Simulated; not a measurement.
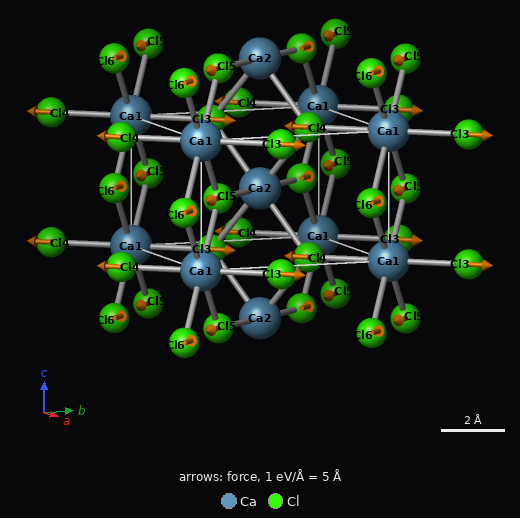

Starting geometry of a crystal of CaCl$_{2}$ (set up in Pnnm) with the computed forces as orange arrows. The picture is a ball-and-stick view of the cell of the calculation, seen slightly off an axis.

These are results of an electronic-structure code, DFT, PBE, plane-wave PAW, default files, scalar-relativistic, not measurements. Settings: plane-wave cutoff 420 eV; k-point mesh 5 × 5 × 7; occupations fermi dirac; smearing width 0.02 eV; no spin polarisation; atoms relaxed in a fixed cell; force threshold 0.02 eV/Å; at most 60 steps.

**What follows when this structure is relaxed?**

It isn't relaxed: the largest force vector, on Cl atoms, is 0.17 eV/Å. The atoms end up moving mostly along the starting forces (cosine between the two patterns 0.99). The largest moves, 0.034 Å, are those of Cl3, Cl4, Cl5 and Cl6. Cl3 goes along [2 3 0]. Ca stays in place. The lattice vectors keep their values. Some distances before and after: Ca1–Cl3 2.704 → 2.738 Å, Ca1–Cl5 2.765 → 2.744 Å. The space group stays Pnnm (No. 58). Over 1 accepted move (2 points after the start) the energy falls by 1.8 meV per atom. Largest force component: 0.12 eV/Å at the start, 0.016 eV/Å at the end. 1 step only repeated the SCF at the same geometry. The run took 33 s on 1 thread of Arm Neoverse V1 (shared host), peak memory 0.47 GiB.
